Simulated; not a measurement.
**InP: GW calculation**

- system: InP (2 atoms in the cell)
- method: DFT, HSE06, plane waves, PAW, no spin polarisation (unnamed code)

The structure derives from an entry of the Crystallography Open Database. The geometry comes from this level: r2SCAN. It belongs to a series of runs on one base structure; here: G0W0 settings. Figures and captions count atoms from 1; the log counts them from 0 in places.

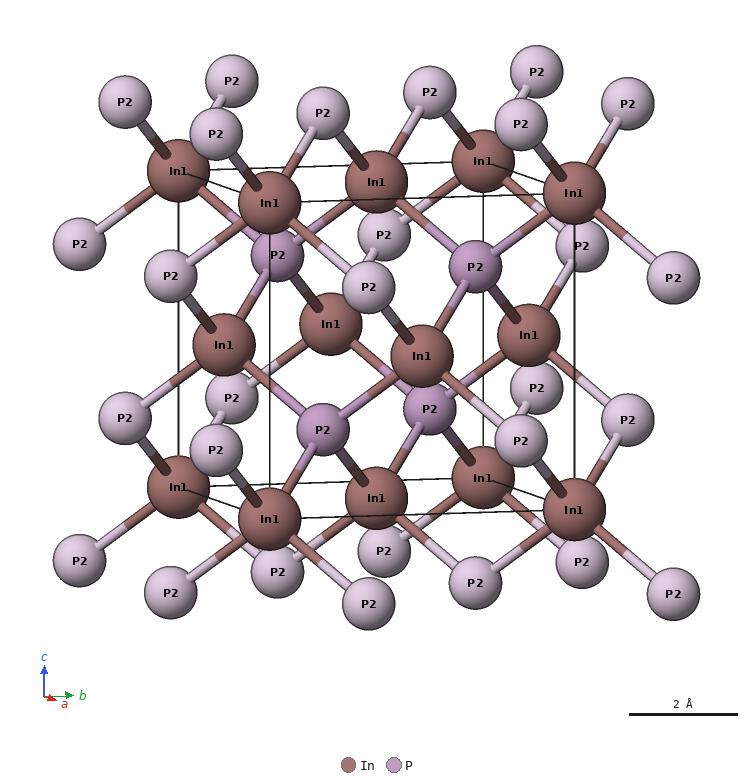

Figure 1. The structure as given in the input (ball-and-stick view of the cell 4 times as large as that of the calculation, set on its symmetry axes, seen slightly off an axis; neighbours outside the cell are drawn fainter; atoms are numbered from 1 in the order of the input).

**Results in brief**

| quantity | value |
| --- | --- |
| outcome | converged |
| space group (tolerance 0.01 Å) | F-43m (216) |
| electrons treated | 18 |
| free energy | −6358.4215 eV |
| Fermi energy | 6.301 eV |
| gap on the k-point mesh | 1.39 eV |
| quasiparticle gap on the mesh | 1.47 eV |
| hardware | 4 threads of AMD EPYC (Zen 3), 128 GiB of memory available, shared host |
| wall time | 14 s (CPU time 44 s) |
| peak memory | 0.75 GiB |

Settings noted for this run: G0W0 settings. The GW levels are not extrapolated in basis or mesh.

**Input file**
```yaml
crystal:
  lattice:
    - [0.0, 2.9538133802, 2.9538133802]
    - [2.9538133802, 0.0, 2.9538133802]
    - [2.9538133802, 2.9538133802, 0.0]
  atoms:
    - { symbol: In, position: [0.0, 0.0, 0.0] }
    - { symbol: P, position: [0.25, 0.25, 0.25] }
kpoints:
  mp_grid: { grid: [4, 4, 4] }
hamiltonian:
  xc: hse06
scf:
  occupations: { method: fixed }
gw:
  n_empty_bands: 60
  ecut_chi: 80
  qp_bands: [v1, c1]
  qp_kpoints: band_edges
  screening: { model: godby_needs }
  plasmon_pole_fit_frequency: 5
```

Command:
```bash
dft run input.yaml --threads 4 --pin off --max-ram 3686MiB --backend cpu --events-out ev --progress --plain --runs-dir out
```

**The program's output**
```
Engine: dft, x86_64-unknown-linux-gnu
Pseudopotentials: kind: paw
Pseudopotential: In, paw, valence charge 13, recommended cutoff 420 eV (normal), In.paw
Pseudopotential: P, paw, valence charge 5, recommended cutoff 420 eV (normal), P.paw
Functional definition: HSE06
  parameter a = 0.25
  parameter omega = 0.11/bohr
  exchange = pbe_x - a*pbe_x_sr(omega) + a*exact_x_sr(omega)
  correlation = pbe_c
davidson cushion auto → on  (no smearing: the cushion is to keep the highest requested band from converging to the state above it; pin scf.eigensolver.cushion to override)
Crystal: 2 atoms, lattice volume = 51.544 Å³
Basis set: ecut = 420 eV, 965 PW (Γ)
Bands: 13, of which v1, the nominal top of the filled ones, is band 9 counted from 1 (8 counted from 0)
Symmetry: 24 space group operations
Space group: F-43m (ITA 216), of the structure as read, at distance tolerance 3.7e-5 Å
k-points: 8 of 64 (time reversal used)
Non-local potential: In, projectors of the file, l = 0: 2, l = 1: 2, l = 2: 2, l = 3: 2
Non-local potential: P, projectors of the file, l = 0: 2, l = 1: 2, l = 2: 2
PAW form: soft (Blöchl's): semilocal exchange-correlation on the pseudo side does not see the compensation charge
PAW frozen core: In, regenerated for the run's functional, and the local potential with it (the file was generated under x = pbe(κ = 0.804, μ = 0.2195149727645171), c = pbe(β = 0.06672455060314922))
PAW frozen core: P, regenerated for the run's functional, and the local potential with it (the file was generated under x = pbe(κ = 0.804, μ = 0.2195149727645171), c = pbe(β = 0.06672455060314922))
PAW one-centre angular grid: In, 590 points (default); XC on 64 Gauss nodes
PAW one-centre angular grid: P, 110 points (default); XC on 64 Gauss nodes
Initial density: superposition of atomic densities (neutral atoms: chi_scale 0, normalization atom), corrected by the library's trained network
Initial wavefunctions: pseudopotential atomic-orbital guess
Functional: x = pbe(κ = 0.804, μ = 0.2195149727645171), c = pbe(β = 0.06672455060314922), warm-up for x = pbe(κ = 0.804, μ = 0.2195149727645171) + 0.25 (exact − pbe) at short range (hse, ω = 0.20786987370883472 Å⁻¹), c = pbe(β = 0.06672455060314922); HSE06 as pw.x's `hse` composes it (authors' and Libxc's form: `xc: wpbeh`)
SCF iter   1: F=—  HF=-6353.890979 eV  |F-HF|=—  |Δ(HF+E_count)|=         —  Δρ=1.28e-3  dr2=7.93e-4  ethr=1.77e-3  ⟨swp⟩=7.9  Hψ=522  notcnv=0
preconditioner: auto → none  [insulator: Δε(μ)=0.571 eV  Ē_g=14.624 eV  n_scr=14 (ndim 8)  ℏωp=21.9 eV  f_vac=0.023]
iter 2 solved again at ethr=2.87e-7 eV; its pass at ethr=4.41e-6 eV (dr2=5.16e-5 eV) is discarded
SCF iter   2: F=—  HF=-6353.891483 eV  |F-HF|=—  |Δ(HF+E_count)|=   5.03e-4  Δρ=3.18e-4  dr2=5.14e-5  ethr=2.87e-7  ⟨swp⟩=2.5  Hψ=682  notcnv=0  defer=2
SCF iter   3: F=-6353.891523 eV  HF=-6353.891507 eV  |F-HF|=1.61e-5  |Δ(HF+E_count)|=   2.39e-5  Δρ=1.78e-4  dr2=9.11e-6  ethr=2.85e-7  ⟨swp⟩=3.2  Hψ=281  notcnv=0  defer=2
SCF 1 stopped early in 3 iterations: F = -6353.891523 eV  dr2 = 9.11e-6
  greatest PAW one-centre occupation: 0.981 electrons in one spin orbital (limit 2), on the In atom at site 0 (counted from 0), in its partial waves of l = 2
Initial density: handed on by an earlier stage of this run
Initial wavefunctions: those handed on with the density
Functional: x = pbe(κ = 0.804, μ = 0.2195149727645171) + 0.25 (exact − pbe) at short range (hse, ω = 0.20786987370883472 Å⁻¹), c = pbe(β = 0.06672455060314922); HSE06 as pw.x's `hse` composes it (authors' and Libxc's form: `xc: wpbeh`)
Exchange kernel: α = 0.2500, screened, ω = 0.2079 Å⁻¹, Wigner–Seitz truncation, v(0) = 1032.3539 eV·Å³, q-mesh 4×4×4, nearest image of the exchange supercell L = 16.71 Å, pair-density grid 18×18×18, without the augmentation charges, whose exchange is taken in its separable form by FFT convolution over the k-point mesh (sized by the pseudopotential files, 24×24×24 at the most), smooth part of the exact exchange by density-matrix convolution
Frozen-core exchange: fock
SCF iter   1: F=—  HF=-6358.418705 eV  |F-HF|=—  |Δ(HF+E_count)|=         —  Δρ=5.39e-3  dr2=9.03e-3  ethr=5.06e-7  ⟨swp⟩=7.2  Hψ=645  notcnv=0
preconditioner: auto → none  [insulator: Δε(μ)=1.335 eV  Ē_g=16.666 eV  n_scr=14 (ndim 8)  ℏωp=21.9 eV  f_vac=0.022]
SCF iter   2: F=—  HF=-6358.416583 eV  |F-HF|=—  |Δ(HF+E_count)|=   2.12e-3  Δρ=1.71e-3  dr2=1.57e-3  ethr=5.06e-7  ⟨swp⟩=4.0  Hψ=447  notcnv=0
SCF iter   3: F=—  HF=-6358.421611 eV  |F-HF|=—  |Δ(HF+E_count)|=   5.03e-3  Δρ=1.16e-3  dr2=4.09e-4  ethr=5.06e-7  ⟨swp⟩=4.2  Hψ=450  notcnv=0
SCF iter   4: F=—  HF=-6358.421525 eV  |F-HF|=—  |Δ(HF+E_count)|=   8.66e-5  Δρ=1.69e-4  dr2=1.74e-5  ethr=5.06e-7  ⟨swp⟩=3.0  Hψ=287  notcnv=0
SCF iter   5: F=-6358.421584 eV  HF=-6358.421585 eV  |F-HF|=8.64e-7  |Δ(HF+E_count)|=   6.01e-5  Δρ=1.02e-4  dr2=3.14e-6  ethr=6.04e-8  ⟨swp⟩=4.1  Hψ=356  notcnv=0
SCF 2 stopped early in 5 iterations: F = -6358.421584 eV  dr2 = 3.14e-6
  greatest PAW one-centre occupation: 0.983 electrons in one spin orbital (limit 2), on the In atom at site 0 (counted from 0), in its partial waves of l = 2
hybrid outer 1: dexx = +5.714e-3 eV, tail = 1.32e-5 eV
Exchange kernel: α = 0.2500, screened, ω = 0.2079 Å⁻¹, Wigner–Seitz truncation, v(0) = 1032.3539 eV·Å³, q-mesh 4×4×4, nearest image of the exchange supercell L = 16.71 Å, pair-density grid 18×18×18, without the augmentation charges, whose exchange is taken in its separable form by FFT convolution over the k-point mesh (sized by the pseudopotential files, 24×24×24 at the most), smooth part of the exact exchange by density-matrix convolution
Frozen-core exchange: fock
SCF iter   1: F=—  HF=-6358.421469 eV  |F-HF|=—  |Δ(HF+E_count)|=         —  Δρ=3.70e-5  dr2=4.54e-7  ethr=3.66e-7  ⟨swp⟩=2.5  Hψ=247  notcnv=0
preconditioner: auto → none  [insulator: Δε(μ)=1.392 eV  Ē_g=16.634 eV  n_scr=14 (ndim 8)  ℏωp=21.9 eV  f_vac=0.022]
iter 2 solved again at ethr=1.87e-10 eV; its pass at ethr=2.30e-9 eV (dr2=3.37e-8 eV) is discarded
SCF iter   2: F=-6358.421469 eV  HF=-6358.421469 eV  |F-HF|=7.56e-9  |Δ(HF+E_count)|=   1.61e-7  Δρ=1.19e-5  dr2=6.37e-8  ethr=1.87e-10  ⟨swp⟩=2.2  Hψ=662  notcnv=0
SCF 3 converged in 2 iterations: F = -6358.421469 eV  dr2 = 6.37e-8
```

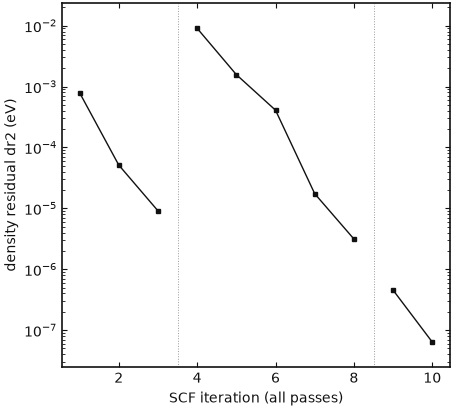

Figure 2. Convergence of the self-consistent field: density residual dr2 against the SCF iteration. The run starts with a semilocal functional; after that each stretch between dotted lines is one SCF of the hybrid functional between two exact rebuilds of the exchange operator by the outer loop. Early passes are stopped at a loose threshold. The passes take 3, 5 and 2 iterations.

```
hybrid outer 2: dexx = +1.423e-7 eV, tail = 1.33e-7 eV, Δε = 1.01e-3 eV (about 1.66e-4 eV left of the loop's levels)
NSCF: frozen V_eff on 8 k-points
Exchange-term sweep: 0 of 8 (spin, k) points
Exchange-term sweep: 1 of 8 (spin, k) points
Exchange-term sweep: 2 of 8 (spin, k) points
Exchange-term sweep: 3 of 8 (spin, k) points
Exchange-term sweep: 4 of 8 (spin, k) points
Exchange-term sweep: 5 of 8 (spin, k) points
Exchange-term sweep: 6 of 8 (spin, k) points
Exchange-term sweep: 7 of 8 (spin, k) points
Exchange-term sweep: 8 of 8 (spin, k) points
G₀W₀ screening: q 1/8
G₀W₀ screening: q 2/8 (q-point 5)
G₀W₀ screening: q 3/8 (q-point 6)
G₀W₀ screening: q 4/8 (q-point 2)
G₀W₀ screening: q 5/8 (q-point 4)
G₀W₀ screening: q 6/8 (q-point 8)
G₀W₀ screening: q 7/8 (q-point 3)
G₀W₀ screening: q 8/8 (q-point 7)
G₀W₀ self-energy: k 1/4
G₀W₀ self-energy: k 2/4
G₀W₀ self-energy: k 3/4
G₀W₀ self-energy: k 4/4
NSCF: frozen V_eff on 1 k-points
hybrid SCF converged: 2 outer / 7 inner (+3 warm-up), last move |dexx| = 1.42e-7 eV, tail = 1.33e-7 eV
Stability not checked: this state was not tested for a lower state beside it, because the functional holds exact exchange (a hybrid, or Hartree-Fock), whose exchange loop this test does not read (fock_operator; see scf.lower_state_search)
Free energy (F): -6358.421469 eV
Frozen-core exchange: fock
Harris-Foulkes:  -6358.421469 eV  (|F-HF|=7.56e-9)
Internal energy: -6358.421469 eV  (E = F + TS)
E sigma→0 (E₀):  -6358.421469 eV
Fermi energy:    6.300525 eV
--- Per-component energies (eV) ---
  E_band       = -84.605875
  E_kinetic    = 313.371339
  E_local      = -1413.902831  (includes V_loc(G=0)·N_el)
  E_nonlocal   = 401.194736
  E_hartree    = 558.894956
  E_xc         = -220.550827
  E_vxc        = -128.096945  (∫ρ·V_xc dr)
  E_exx        = -40.453735  (= α·E_x^exact, valence–valence)
  E_paw        = -4746.337036  (= ΣΔE_a)
  E_vpaw       = -294.052177  (= ΣTr[D̂ρ^β])
  E_aug_tail   = 0.000029  (compensation charges beyond the density's cutoff)
  E_ewald      = -1211.073678
  E_core_change = 0.435577  (= ΣΔE_core)
  E_smearing   = -0.000000  (= −TS)
  E_closure    = -0.000000  (closes the sum)
  Σ components = -6358.421469   (vs F -6358.421469, Δ=-9.09e-13)
--- Band table (eV; the first three rows and the last of 8) ---
  k-point 0: bands = ["-9.6099", "-9.6099", "-9.6099", "-9.4572", "-9.4572", "-6.2491", "6.3005", "6.3005", "6.3005", "7.6922", "11.2096"]
  k-point 1: bands = ["-9.6616", "-9.5879", "-9.5879", "-9.4552", "-9.4552", "-5.5416", "2.6756", "5.7199", "5.7199", "8.8219", "11.9420"]
  k-point 2: bands = ["-9.7103", "-9.5724", "-9.5724", "-9.4463", "-9.4463", "-4.4564", "0.1940", "5.2762", "5.2762", "8.5109", "11.9427"]
  k-point 7: bands = ["-9.7430", "-9.5526", "-9.5191", "-9.4767", "-9.4442", "-3.6960", "0.3466", "3.1869", "3.2667", "11.3383", "11.6013"]
  guard bands above this table: 2 of the run's 13 bands. The solve was not asked for them (output.publish_guard_bands: true or output.eigenvalues: true publishes all)
--- G₀W₀: ω_p = 5.0000 eV, 64 q-points, 60 empty bands' worth ---
  eigenvalues of the whole cell's RPA ε∞ on this k-mesh (on a slab, of 1 + 4πα/V) = 14.7624, 14.7624, 14.7624; static W/v taken at q = 0 is 0.067740
  GN-PPA: 108922/445213 pairs with Re ω̃² < 0 across q-mesh
  bands read: the sum over 69 bands ends inside a degenerate multiplet in 1 slot, whose members it reads at an even weight; the widest, k=0: bands 68 to 70 (counted from 1) at 2/3 each
  gw.qp_kpoints: band_edges: 4 of 8 stored k-points solved, in 1 pass; an edge of the gap read off the rows below is read off those points alone
    valence top: of the k-points left out ik 5 came nearest to being solved in a further pass, in band 9 (counted from 1, as in the quasiparticle table): it holds the edge there only if its correction is more favourable than any solved in that band by at least 1.076 eV; those differ by 0.039 eV
    conduction bottom: of the k-points left out ik 3 came nearest to being solved in a further pass, in band 10 (counted from 1, as in the quasiparticle table): it holds the edge there only if its correction is more favourable than any solved in that band by at least 1.528 eV; those differ by 0.295 eV
    ik  band        ε_KS         Σx   Σc(E_QP)       V_xc       Z   E_QP_lin       E_QP  E_QP is
     0     9      6.3005   -16.7444     1.7378   -15.2585  0.7599     6.5518     6.5524  root
     0    10      7.6922    -9.5771    -3.4688   -13.3797  0.7767     8.0271     8.0260  root
     1     9      5.7199   -16.3282     1.8546   -14.7131  0.7582     5.9589     5.9594  root
     1    10      8.8219    -8.4997    -3.5676   -12.3770  0.7769     9.1325     9.1315  root
     2     9      5.2762   -16.1626     1.9940   -14.4040  0.7557     5.5111     5.5116  root
     2    10      8.5109    -8.4309    -3.4980   -12.2396  0.7797     8.8225     8.8216  root
     6     9      3.8465   -15.4913     2.3687   -13.3359  0.7462     4.0592     4.0597  root
     6    10      8.7101    -6.0847    -3.4207    -9.5441  0.7895     8.7488     8.7488  root
```

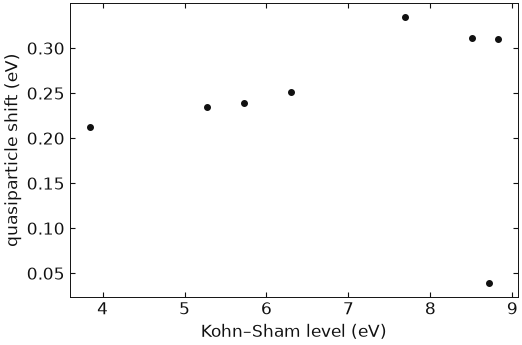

Figure 3. Quasiparticle corrections (linearised) against the Kohn–Sham levels, for the bands and k-points computed. On this mesh the gap goes from 1.39 to 1.47 eV.

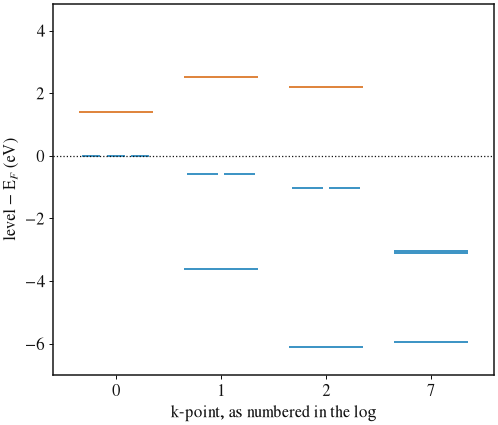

Figure 4. Kohn–Sham levels near the Fermi level (dotted) at the few k-points that the log prints; levels within 0.02 eV of each other stand side by side. Among these points the highest filled and lowest empty levels are 1.39 eV apart, which is the gap on the mesh.
